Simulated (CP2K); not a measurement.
Single-point calculation of BN

The run: single-point calculation of BN (P1, 2 atoms in the cell). Method and program: DFTB (no charge self-consistency), tables shipped with the program (CP2K 2026.2).

The structure derives from a Materials Project entry. It belongs to a series of runs on one base structure; here: volume -6%.

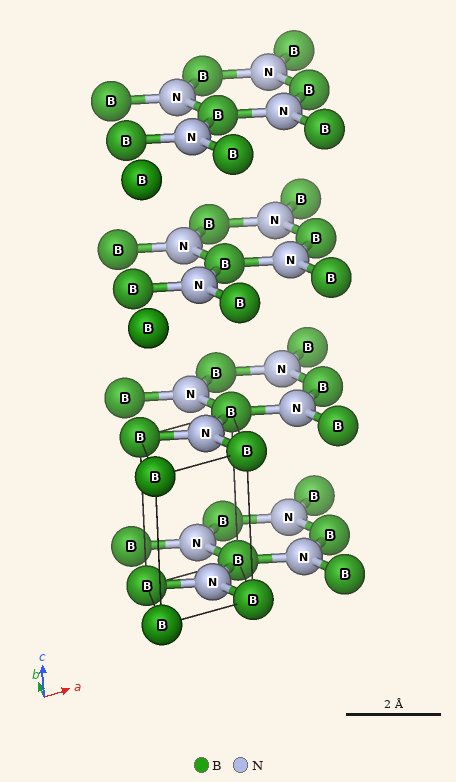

Figure 1. The structure (ball-and-stick view of the cell of the calculation, set on other vectors, repeated 2 × 2 × 3, seen at an oblique angle).

### The input
```
&GLOBAL
 PROJECT run
 RUN_TYPE ENERGY_FORCE
 PRINT_LEVEL LOW
&END GLOBAL
&FORCE_EVAL
 METHOD QS
 STRESS_TENSOR ANALYTICAL
 &DFT
  &QS
   METHOD DFTB
   &DFTB
    SELF_CONSISTENT F
    &PARAMETER
     PARAM_FILE_PATH DFTB/nonscc
     PARAM_FILE_NAME nonscc_parameter
    &END PARAMETER
   &END DFTB
  &END QS
  &POISSON
   &EWALD
    EWALD_TYPE SPME
    GMAX 25
   &END EWALD
  &END POISSON
  &KPOINTS
   SCHEME MONKHORST-PACK 7 7 7
   SYMMETRY F
   FULL_GRID F
  &END KPOINTS
  &SCF
   ADDED_MOS 8
   EPS_SCF 1e-6
   MAX_SCF 80
   &DIAGONALIZATION
   &END DIAGONALIZATION
   &MIXING
    METHOD DIRECT_P_MIXING
    ALPHA 0.3
   &END MIXING
   &SMEAR
    METHOD FERMI_DIRAC
    ELECTRONIC_TEMPERATURE [K] 232
   &END SMEAR
   &PRINT
    &ITERATION_INFO
    &END ITERATION_INFO
   &END PRINT
  &END SCF
 &END DFT
 &SUBSYS
  &CELL
   A 3.72197205 0.00000000 0.00000000
   B 1.33835074 2.11180019 0.00000000
   C 2.52212160 -0.67768404 2.00134301
  &END CELL
  &COORD
   SCALED
   B -0.00009556 -0.00009556 1.00009556
   N 0.66679555 0.66679555 0.33320445
  &END COORD
 &END SUBSYS
 &PRINT
  &STRESS_TENSOR
  &END STRESS_TENSOR
  &FORCES
  &END FORCES
 &END PRINT
&END FORCE_EVAL
```

Run on 2 threads of Arm Neoverse V2, 24 GiB of memory available, shared host.

Launch command:
```bash
cp2k.psmp -i run.inp
```

### What the program printed
```
7dtlpw

 CP2K| version string:                                       CP2K version 2026.2
 CP2K|            -lib tblite libvori libbqb
 CP2K| Input file name                                                   run.inp

 GLOBAL| Force Environment number                                              1
 GLOBAL| Cholesky decomposition library                                ScaLAPACK
 GLOBAL| Direct generalized diagonalization requested                          F
 GLOBAL| Matrix multiplication library                                 ScaLAPACK

 GENERATE|  Preliminary Number of Bonds generated:                             0
 GENERATE|  Achieved consistency in connectivity generation.

              #####   #####        # ######  ####### ####### ######
             #     # #     #      #  #     # #          #    #     #
             #     # #           #   #     # #          #    #     #
             #     #  #####     #    #     # #####      #    ######
             #   # #       #   #     #     # #          #    #     #
             #    #  #     #  #      #     # #          #    #     #
              #### #  #####  #       ######  #          #    ######

                                    Version 0.2
                               J. Hutter and T. Heine

 EWALD| Summation is done by:                                               SPME
 EWALD| Alpha parameter [       ANGSTROM^-1]                              0.3500
 EWALD| Real Space Cutoff [          ANGSTROM]                            9.6398
 EWALD| G-space max. Miller index                         25        25        25
 EWALD| Spline interpolation order                                             6

 *** available. The full set of unoccupied MOs will be used. Use           ***
 *** 'ADDED_MOS -1' to always use all available MOs and to get rid of this ***
 *** warning.                                                              ***

 TOTAL NUMBERS AND MAXIMUM NUMBERS

  Total number of            - Atomic kinds:                                   2
                             - Atoms:                                          2
                             - Shell sets:                                     0
                             - Shells:                                         4
                             - Primitive Cartesian functions:                  0
                             - Cartesian basis functions:                      8
                             - Spherical basis functions:                      8

  Maximum angular momentum of the orbital basis functions:                     1

  LRI_AUX Basis:
  Total number of            - Shell sets:                                     0
                             - Shells:                                         4
                             - Primitive Cartesian functions:                  0
                             - Cartesian basis functions:                      8
                             - Spherical basis functions:                      8
                               Maximum angular momentum                        1

  RI_HXC Basis:
  Total number of            - Shell sets:                                     0
                             - Shells:                                         4
                             - Primitive Cartesian functions:                  0
                             - Cartesian basis functions:                      8
                             - Spherical basis functions:                      8
                               Maximum angular momentum                        1

  AUX_FIT ADMM-Basis:
  Total number of            - Shell sets:                                     0
                             - Shells:                                         4
                             - Primitive Cartesian functions:                  0
                             - Cartesian basis functions:                      8
                             - Spherical basis functions:                      8
                               Maximum angular momentum                        1

  Nuclear Basis:
  Total number of            - Quantum atomic kinds:                           0
                             - Quantum atoms:                                  0
                             - Shell sets:                                     0
                             - Shells:                                         4
                             - Primitive Cartesian functions:                  0
                             - Cartesian basis functions:                      8
                             - Spherical basis functions:                      8
                               Maximum angular momentum                        1
                        added MOs                                         4    0
                        --------------------------------------------------------
                        Smear method:                                FERMI_DIRAC
                        Electronic temperature [K]:                        232.0
                        Electronic temperature [a.u.]:                  7.35E-04
                        Accuracy threshold:                             1.00E-10
                        --------------------------------------------------------
                        No outer SCF

 Extrapolation method: initial_guess

 Number of electrons:                                                          8
 Number of occupied orbitals:                                                  4
 Number of molecular orbitals:                                                 8

 Number of orbital functions:                                                  8
 Number of independent orbital functions:                                      8

 Diagonalization                       Time:      0.12             -3.5011461350
  Core Hamiltonian energy:                                     -3.83085868344845
  Repulsive potential energy:                                   0.32971254847243
  Dispersion energy:                                            0.00000000000000
  Electronic entropic energy:                                  -0.00000000000000
  Fermi energy:                                                -0.14772743802830

  Total energy:                                                -3.50114613497602

 ENERGY| Total FORCE_EVAL ( QS ) energy [hartree]             -3.501146134976020

 FORCES| Atomic forces [hartree/bohr]
 FORCES|   Atom     x               y               z               |f|
 FORCES|      1  6.96854998E-04  8.72641951E-03  1.18408310E-02   1.47255317E-02
 FORCES|      2 -6.96854998E-04 -8.72641951E-03 -1.18408310E-02   1.47255317E-02
 FORCES| Sum     4.33680869E-19 -3.46944695E-18 -6.93889390E-18
 FORCES| Total atomic force                                       7.77003152E-18

 STRESS| Analytical stress tensor [bar]
 STRESS|                        x                   y                   z
 STRESS|      x        1.30119742237E+05   7.50819841869E+04  -1.92499134437E+05
 STRESS|      y        7.50819841869E+04   1.21745425603E+05  -1.10562676833E+04
 STRESS|      z       -1.92499134437E+05  -1.10562676833E+04   4.84740408451E+05
 STRESS| 1/3 Trace                                             2.45535192097E+05
 STRESS| Determinant                                           7.38680859727E+14

 STRESS| Eigenvectors and eigenvalues of the analytical stress tensor [bar]
 STRESS|                        1                   2                   3
 STRESS| Eigenvalues   8.29274715397E+03   1.55507516070E+05   5.72805313067E+05
 STRESS|      x          -0.805584042626      0.427703226102     -0.410005244661
 STRESS|      y           0.502546005073      0.859801279247     -0.090494601996
 STRESS|      z          -0.313818200638      0.278947505075      0.907582738025
```

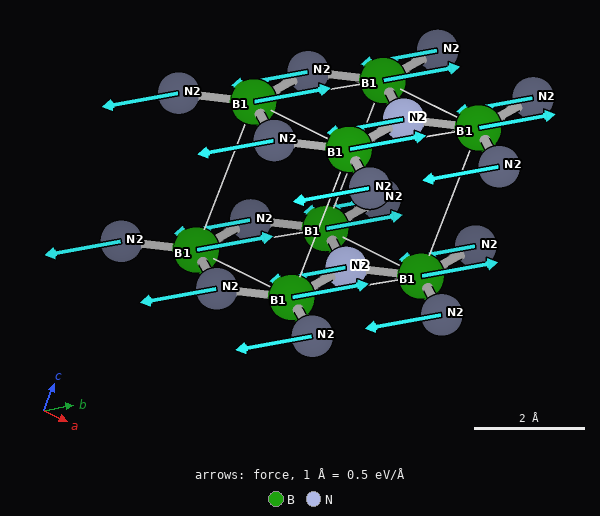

Figure 2. Forces on the atoms as teal arrows (ball-and-stick view of the cell of the calculation, set on other vectors, seen at an oblique angle; neighbours outside the cell are drawn fainter; atoms are numbered from 1 in the order of the input). The largest act on B1 (0.76 eV/Å); N2 (0.76 eV/Å). The geometry is not a stationary point of this energy.

### Key numbers

- outcome: converged
- space group (tolerance 0.01 Å): P1 (1)
- free energy: −95.2710 eV
- pressure: 24.55 GPa
- largest force (length of the vector): 0.757 eV/Å
- peak memory: 0.14 GiB

The CP2K run behind this (2 atoms in its input) needed 0.45 s on 2 threads of Arm Neoverse V2. The machine was shared with other jobs, which can slow a run.
